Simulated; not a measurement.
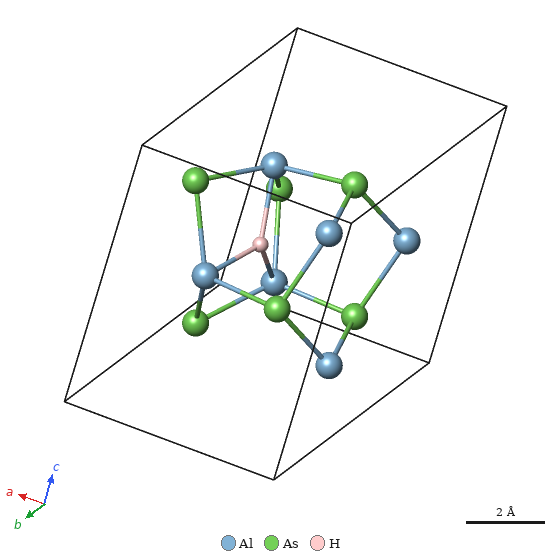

The crystal in a ball-and-stick representation, seen from a general direction. The edges of the supercell are marked. The host is AlAs, in a cell of 12 sites, and the cell is neutral.

**How does this supercell depart from the perfect host?**

An interstitial hydrogen atom. It is bonded to three Al in a trigonal planar arrangement at about 2.1 Å.

Run with DFT PBE, scalar-relativistic, plane waves, PAW and these settings: 420 eV cutoff, k-grid 2×3×3, Gaussian smearing of 0.01 eV, collinear spins.

**Is the defect magnetic?**

Yes, a net moment of 1.0 μB per cell in this solution.

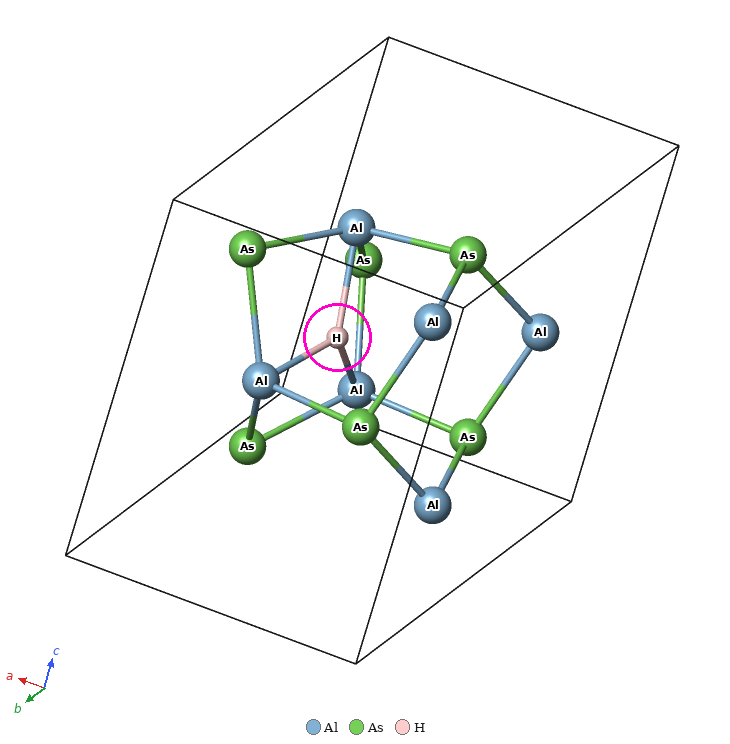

The same cell with a ring at the defect's site.

The atoms were relaxed in the host's cell with DFT PBE, scalar-relativistic, plane waves, PAW.

The PBE relaxation behind this (13 atoms in its input) took 86 s on 4 threads of Intel Xeon at 2.5 GHz (Skylake/Cascade Lake), with a peak memory of 0.79 GiB. The machine was shared, and the program was a development build.
